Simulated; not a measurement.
**Al₂Ru: density, localisation and related maps**

```cif
data_structure
_symmetry_space_group_name_H-M 'P 1'
_symmetry_Int_Tables_number 1
_cell_length_a 3.1208
_cell_length_b 3.1208
_cell_length_c 8.4436
_cell_angle_alpha 90.000
_cell_angle_beta 90.000
_cell_angle_gamma 90.000
_cell_volume 82.24
loop_
_atom_site_label
_atom_site_type_symbol
_atom_site_fract_x
_atom_site_fract_y
_atom_site_fract_z
_atom_site_occupancy
Ru1 Ru 0.00000 0.00000 0.00000 1
Ru2 Ru 0.50000 0.50000 0.50000 1
Al1 Al 0.00000 0.00000 0.34080 1
Al2 Al 0.50000 0.50000 0.84080 1
Al3 Al 0.00000 0.00000 0.65920 1
Al4 Al 0.50000 0.50000 0.15920 1
```

Space group I4/mmm; a cell that goes back to a database of computed crystals (as listed there, or changed since), not necessarily the ambient phase.

The calculation used an electronic-structure code, Kohn-Sham DFT of a periodic cell, PBEsol, built-in PAW.

The density is the valence pseudo-density of a PAW calculation; it isn't the true density close to the nuclei.

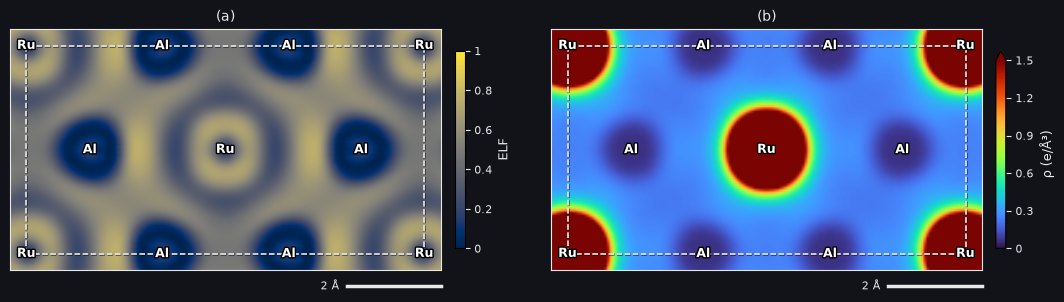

Figure 1. (a) electron localisation function; (b) valence pseudo-density on the (110) plane of the conventional cell.

Q: What does the map show?

A: The section cuts through Ru and Al sites. Al–Ru (2.58 Å): ρ at the midpoint is about 0.37 e/Å³; the ELF is about 0.40 at the midpoint. Al–Al (2.69 Å): ρ is about 0.22 e/Å³ halfway; the ELF reaches about 0.55 near the midpoint. Al–Ru (2.88 Å): ρ is about 0.3 e/Å³ halfway; the ELF is about 0.50 at the midpoint. Between the atoms the lowest density in this plane is 0.22 e/Å³. The features right at Ru lie inside the PAW spheres, where the map follows smoothed inner orbitals and isn't to be read closely.

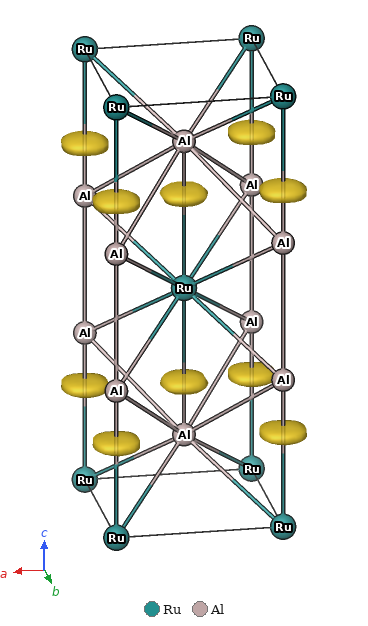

Figure 2. Isosurface of the electron localisation function at 0.7 (yellow), seen at an oblique angle. Only the valence region is drawn (cores and ρ < 0.01 e/Å³ removed). Sticks mark near contacts.

Q: Identify the bonds, lone pairs and shells in this picture.

A: At this value the surface marks out four lobes of the valence shell of Al pointing towards Ru (polar bonds), counted in one cell of 6 atoms. Any copies at cell faces, edges or corners count once.

Time and hardware: the PBEsol single point behind this (3 atoms in its input) took 5 s (wall time) on 2 threads of Arm Neoverse V1, with a peak memory of 0.39 GiB. Command: `dft run input.yaml --threads 2 --pin off --max-ram 5632MiB --backend cpu --events-out ev --progress --plain --runs-dir out`. The host was shared, and the program was a development build.
